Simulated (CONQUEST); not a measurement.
## Geometry relaxation, with input and output: GeI₂ (part 2 of 2)

GeI₂ (6 atoms in the cell); Kohn-Sham DFT of a periodic cell, SOGGA, PseudoDojo NC PBEsol, no spin polarisation (CONQUEST 1.3); 4×3×2 k-mesh, fermi-dirac of 0.05 eV. The structure derives from an entry of the Crystallography Open Database.

### What the program printed, continued
```
          Harris-Foulkes Energy            :      -229.886849313246643 Ha
      PulayMixSC: Pulay iteration     6 residual:              0.14913E-06
      PulayMixSC: Reached SCF tolerance of  0.14913E-06 after      6 iterations
      | Number of electrons      =        56.000100
      |* Harris-Foulkes energy   =      -229.886849313246643 Ha
      |* DFT total energy        =      -229.886849312102811 Ha
      get_E_and_F: Change in energy during last step of electronic optimisation:  0.18960E-07

      safemin: Interpolating minimum

      PulayMixSC: Starting Pulay mixing, A_up =  0.500 A_dn =  0.500
      PulayMixSC: Spin non-polarised calculation.
          Harris-Foulkes Energy            :      -229.903945563796526 Ha
      PulayMixSC: Pulay iteration     1 residual:              0.36559E-03
          Harris-Foulkes Energy            :      -229.902222531323247 Ha
      PulayMixSC: Pulay iteration     2 residual:              0.10972E-03
          Harris-Foulkes Energy            :      -229.902114638349246 Ha
      PulayMixSC: Pulay iteration     3 residual:              0.32136E-04
          Harris-Foulkes Energy            :      -229.902106493629304 Ha
      PulayMixSC: Pulay iteration     4 residual:              0.55775E-05
          Harris-Foulkes Energy            :      -229.902106352907822 Ha
      PulayMixSC: Pulay iteration     5 residual:              0.34475E-05
          Harris-Foulkes Energy            :      -229.902106188578330 Ha
      PulayMixSC: Pulay iteration     6 residual:              0.95162E-07
      PulayMixSC: Reached SCF tolerance of  0.95162E-07 after      6 iterations
      | Number of electrons      =        56.000100
      |* Harris-Foulkes energy   =      -229.902106188578330 Ha
      |* DFT total energy        =      -229.902106188392793 Ha

      force: Forces on atoms (Ha/a0)
      force:  Atom   X              Y              Z
      force:     1  -0.0000000000   0.0000561775   0.0000076317
      force:     2   0.0000000000   0.0000561775   0.0000076317
      force:     3   0.0000000000  -0.0000561775  -0.0000076317
      force:     4   0.0000000000  -0.0000561775  -0.0000076317
      force:     5  -0.0000000000   0.0000000000  -0.0000000000
      force:     6  -0.0000000000   0.0000000000  -0.0000000000

      force: Maximum force :        0.00005618(Ha/a0) on atom         4 in y direction
      force: Force Residual:        0.00004629 Ha/a0
      force: Total stress:         -0.45154289     0.00000000     0.00000000 GPa
                            -0.00000000    -0.09847204    -0.00030636
                             0.00000000    -0.00030636    -0.50681924
      force: Average pressure:      0.35227806 GPa

      get_E_and_F: Change in energy during last step of electronic optimisation:  0.16433E-06
      safemin: exit after    8 iterations with energy     -229.9021061886 Ha

      Simulation cell dimensions:     7.8046 a0 x    12.8312 a0 x    13.5179 a0

      Atomic coordinates (a0)
         Atom         X         Y         Z  Species
            1    0.0000    9.3855    4.4990        1
            2    3.9023    9.3855   11.2579        1
            3   -0.0000    3.4457    9.0189        1
            4    3.9023    3.4457    2.2600        1
            5    0.0000   -0.0000    0.0000        2
            6    3.9023   -0.0000    6.7590        2

    GeomOpt - Iter:    1 MaxF:   0.00005618 Ha/a0 E:    -229.90210619 Ha dE:    -0.00644179 Ha

    Force Residual:              0.00004629 Ha/a0
    Maximum force:               0.00005618 Ha/a0
    Force tolerance:             0.00100000 Ha/a0
    Energy change:              -0.00644179 Ha

    GeomOpt converged in    1 iterations
    cg_run: maximum force below threshold:      0.00006 Ha/a0

    BIBLIOGRAPHY: Please consider citing the following references in the conquest.bib file

    CONQUEST:         Bowler2002pt, Miyazaki2004, Nakata2020
    Basis:            Bowler2019
    DM:               Bowler:2006xr
    Pseudopotentials: Hamann2013, Bowler2019
    XC references from LibXC:
      J. P. Perdew, K. Burke, and M. Ernzerhof.,  Phys. Rev. Lett. 77, 3865 (1996)

    Warnings written to file Conquest_warnings; please check
```

### File coords.dat
```
    7.8045688947     0.0000000000     0.0000000000
    0.0000000000    12.8312403862     0.0000000000
    0.0000000000     0.0000000000    13.5179098563
6
  0.0000000000   0.7500000000   0.3333333330 1 T T T
  0.5000000000   0.7500000000   0.8333333330 1 T T T
  0.0000000000   0.2500000000   0.6666666670 1 T T T
  0.5000000000   0.2500000000   0.1666666670 1 T T T
  0.0000000000   0.0000000000   0.0000000000 2 T T T
  0.5000000000   0.0000000000   0.5000000000 2 T T T
```

### File coord_next.dat
```
      7.80456889470000004      0.00000000000000000      0.00000000000000000
      0.00000000000000000     12.83124038619999929      0.00000000000000000
      0.00000000000000000      0.00000000000000000     13.51790985629999930
       6
      0.00000000000000900      0.73145731083725163      0.33281482016474789     1  T  T  T
      0.49999999999999867      0.73145731083725463      0.83281482016475350     1  T  T  T
     -0.00000000000000299      0.26854268916274482      0.66718517983520931     1  T  T  T
      0.49999999999999711      0.26854268916274787      0.16718517983522180     1  T  T  T
      0.00000000000001932     -0.00000000000005448      0.00000000000010902     2  T  T  T
      0.50000000000000699     -0.00000000000003809      0.50000000000001688     2  T  T  T
```

### Trajectory as extended XYZ (Å, eV, eV/Å), 2 frames, from step=0 to step=1
```
6
Lattice="4.1300 0.0000 0.0000 0.0000 6.7900 0.0000 0.0000 0.0000 7.1534" Properties=species:S:1:pos:R:3:forces:R:3 step=0 energy=-6255.77972
I     0.0000    5.0925    2.3845    0.0000  -0.7011  -0.0207
I     2.0650    5.0925    5.9611    0.0000  -0.7011  -0.0207
I     0.0000    1.6975    4.7689    0.0000   0.7011   0.0207
I     2.0650    1.6975    1.1922    0.0000   0.7011   0.0207
Ge    0.0000    0.0000    0.0000    0.0000   0.0000   0.0000
Ge    2.0650    0.0000    3.5767    0.0000   0.0000   0.0000
6
Lattice="4.1300 0.0000 0.0000 0.0000 6.7900 0.0000 0.0000 0.0000 7.1534" Properties=species:S:1:pos:R:3:forces:R:3 step=1 energy=-6255.95501
I     0.0000    4.9666    2.3807    0.0000   0.0029   0.0004
I     2.0650    4.9666    5.9574    0.0000   0.0029   0.0004
I     0.0000    1.8234    4.7726    0.0000  -0.0029  -0.0004
I     2.0650    1.8234    1.1959    0.0000  -0.0029  -0.0004
Ge    0.0000    0.0000    0.0000    0.0000   0.0000   0.0000
Ge    2.0650    0.0000    3.5767    0.0000   0.0000   0.0000
```

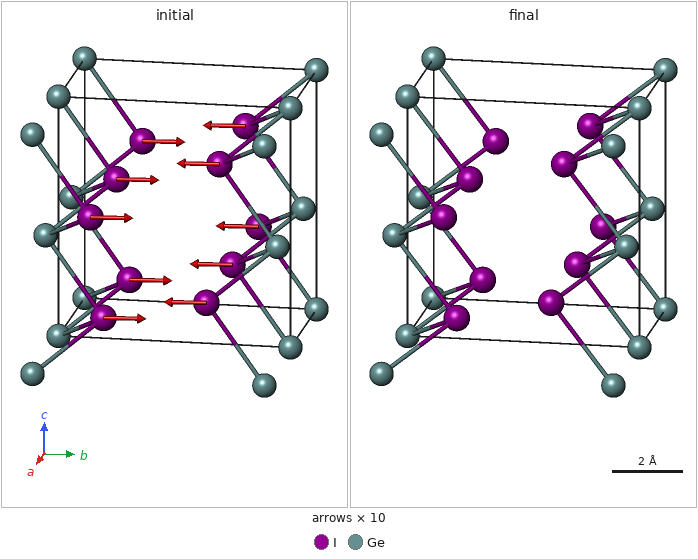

Fig. 1: Before (left) and after (right) the relaxation, at one scale (ball-and-stick view of the cell of the calculation, repeated 2 × 1 × 1, seen slightly off an axis). The red arrows give the displacements, magnified 10 times. After 1 geometry step the energy has fallen by 29.2 meV per atom. The largest force component goes from 0.7 to 0.0029 eV/Å. The largest moves, 0.13 Å, are those of I1, I2, I3 and I4. Ge stays in place. The lattice vectors keep their values. Distances before and after: I1–Ge5 2.927 → 2.999 Å. Among the angles that change: I1–Ge5–I4 90.3° → 93.0°, Ge5–I1–Ge6 89.7° → 87.0°, I1–Ge5–I2 89.7° → 87.0°. The space group stays P-3m1 (No. 164). (Atoms are counted from 1 in the order of the input.)

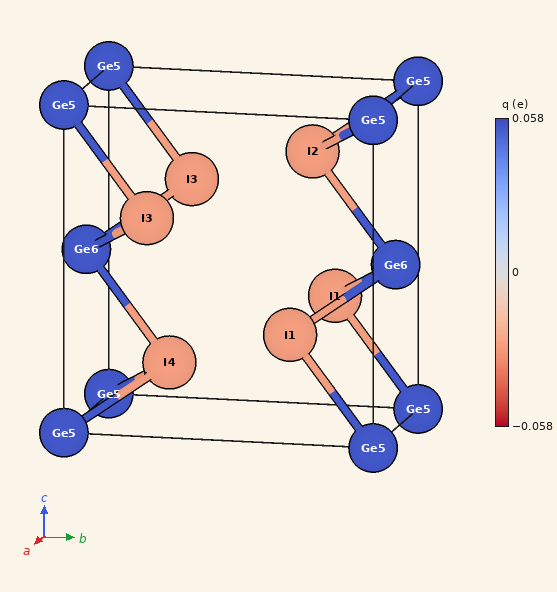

Fig. 2: Mulliken charges, as the colour of each atom (ball-and-stick view of the cell of the calculation, seen slightly off an axis; atoms are numbered from 1 in the order of the input). By element: I −0.03 and Ge +0.05 e.

This output came from the following input.

### Input file
```
IO.Title GeI2
IO.Coordinates coords.dat
IO.FractionalAtomicCoords T
IO.Iprint 2
IO.Iprint_init 1
General.NumberOfSpecies 2
General.PseudopotentialType hamann
General.FunctionalType -150130
General.DifferentFunctional T
AtomMove.TypeOfRun cg
AtomMove.FullStress T
Grid.GridCutoff 80
DM.SolutionMethod diagon
Diag.MPMesh T
Diag.GammaCentred T
Diag.MPMeshX 4
Diag.MPMeshY 3
Diag.MPMeshZ 2
Diag.kT 0.00183747
minE.SCTolerance 1e-6
SC.MaxIters 100
IO.AtomChargeOutput T
AtomMove.NumSteps 30
AtomMove.WriteExtXYZ T
AtomMove.OutputFreq 1
AtomMove.WriteXSF F
AtomMove.MaxForceTol 1e-3
AtomMove.CGLineMin safe
IO.DumpChargeDensity T
IO.DumpTotPot T
%block ChemicalSpeciesLabel
1 126.900 I
2 72.610 Ge
%endblock
```

Command:
```bash
Conquest
```

### Key numbers

```csv
quantity,value
outcome,converged
space group (tolerance 0.01 Å),P-3m1 (164)
electrons treated,56
free energy,−6255.9550 eV
Fermi energy,−3.536 eV
gap on the k-point mesh,2.34 eV
pressure,0.35 GPa
final volume,200.60 Å³
largest force (length of the vector) at the end,0.003 eV/Å
final cell,"a = 4.130 Å, b = 6.790 Å, c = 7.153 Å, α = 90.00°, β = 90.00°, γ = 90.00°"
hardware,"1 thread of Intel Xeon (Granite Rapids), 16 GiB of memory available, shared host"
wall time,53 s
peak memory,0.38 GiB
```

### Notes

Further notes kept with the run: read_and_write: Functional in input file differs to pseudopotential but proceeding: -150130 -116133. Points of doubt noted for this run: potential of other functional; small atomic basis.
